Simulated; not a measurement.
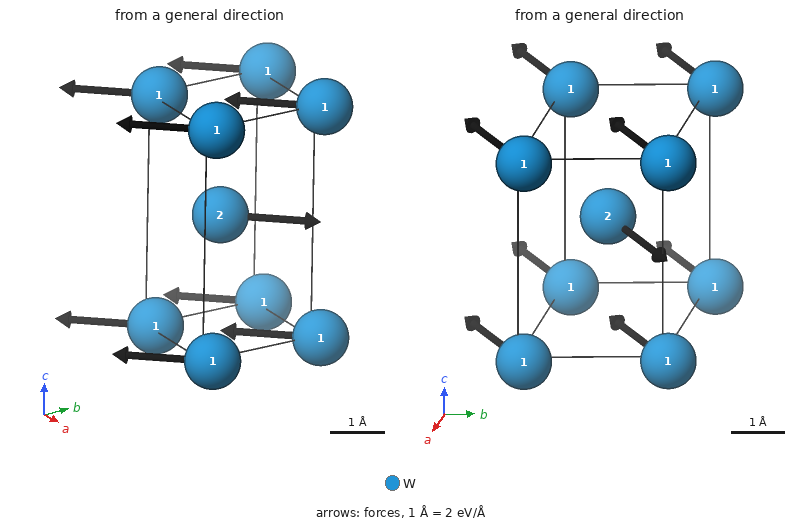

This spheres-only model is shown from two general directions. One simulation cell is framed, with atoms on its boundary repeated. The arrows are the computed forces on the atoms.

System: W. All computed values are from the program, DFT PBEsol, scalar-relativistic, plane waves, PAW. Settings: an energy cutoff of 420 eV, k-point mesh 24×24×14, Gaussian smearing of 0.15 eV, no spin polarisation.

> Could this be the end point of a relaxation?

No. The atoms still feel forces of up to about 2.8 eV/Å, far above a usual threshold of 0.01 to 0.03 eV/Å.

> On which atom is the force largest?

W1 and W2, about 2.8 eV/Å.

Provenance: a measured structure from the Crystallography Open Database. The cell was then strained or its atoms displaced on purpose. It went into a calculation with the program.

Timing: the PBEsol single point behind this (2 atoms in its input) took 36 s (wall time) on 2 threads of Intel Xeon at 2.5 GHz (Skylake/Cascade Lake), with a peak memory of 0.83 GiB. The host was shared with other jobs. The program was a development build.
